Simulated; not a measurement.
System: InP₃, space group R-3m (No. 166).

Input file:
```
crystal:
  lattice:
    - [3.7630291652, 2.1725858998, 3.3965136524]
    - [-3.7630291652, 2.1725858998, 3.3965136524]
    - [0.0, -4.3451718047, 3.3965136491]
  atoms:
    - { symbol: In, position: [0.2713468739, 0.2713468739, 0.2713468739] }
    - { symbol: In, position: [0.7286531261, 0.7286531261, 0.7286531261] }
    - { symbol: P, position: [0.7981250793, 0.2434055074, 0.7981250793] }
    - { symbol: P, position: [0.7981250793, 0.7981250793, 0.2434055074] }
    - { symbol: P, position: [0.2434055074, 0.7981250793, 0.7981250793] }
    - { symbol: P, position: [0.2018749207, 0.7565944926, 0.2018749207] }
    - { symbol: P, position: [0.7565944926, 0.2018749207, 0.2018749207] }
    - { symbol: P, position: [0.2018749207, 0.2018749207, 0.7565944926] }
basis:
  ecutwfc: 420
kpoints:
  mp_grid: { grid: [6, 6, 6] }
hamiltonian:
  xc: pbe
scf:
  occupations: { method: fermi_dirac, width: 0.15 }
output:
  eigenvalues: true
phonons:
  method: dfpt
  eigenvectors: true
```

Launched with:
```bash
dft run input.yaml --threads 1 --pin off --max-ram 2560MiB --backend cpu --events-out ev --progress --plain --runs-dir out
```

How it was computed, with an electronic-structure code: harmonic phonon frequencies at the zone centre with atoms at rest in the given cell, without the long-range term of polar modes, the three translations left out, imaginary frequencies are negative; plane waves with PAW datasets, Γ-centred k mesh. Level: PBE, no spin polarisation.

wave cutoff 420 eV; k mesh 6×6×6; occupations Fermi–Dirac; smearing width 0.15 eV; pressure 0 GPa; phonon method linear response.

Describe the result: the zone-centre optical phonon frequencies (the three acoustic modes are left out).

No frequency is imaginary, so the structure is stable to these displacements (zone-boundary modes weren't tested here). The highest mode lies at 408.3 cm⁻¹. The optical modes lie at 70.6 (×2), 73.8, 114.0, 125.8, 126.5 (×2), 140.2 (×2), 256.6 (×2), 272.5 (×2), 299.7, 324.8, 388.1, 405.5 (×2), 408.3 (×3) cm⁻¹.

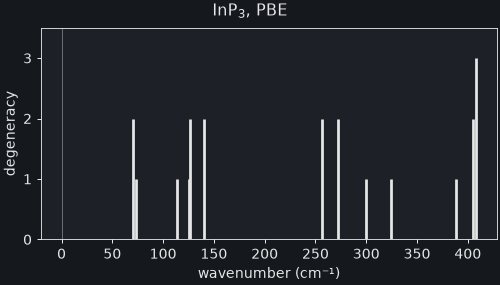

Note: metal sensitive to the k mesh.

Cost: the PBE phonon run behind this took 8.1 min on one thread of Intel Xeon Platinum 8488C (Sapphire Rapids), with a peak memory of 2.1 GiB. The host was shared, so the time is rough. The program was a development build.
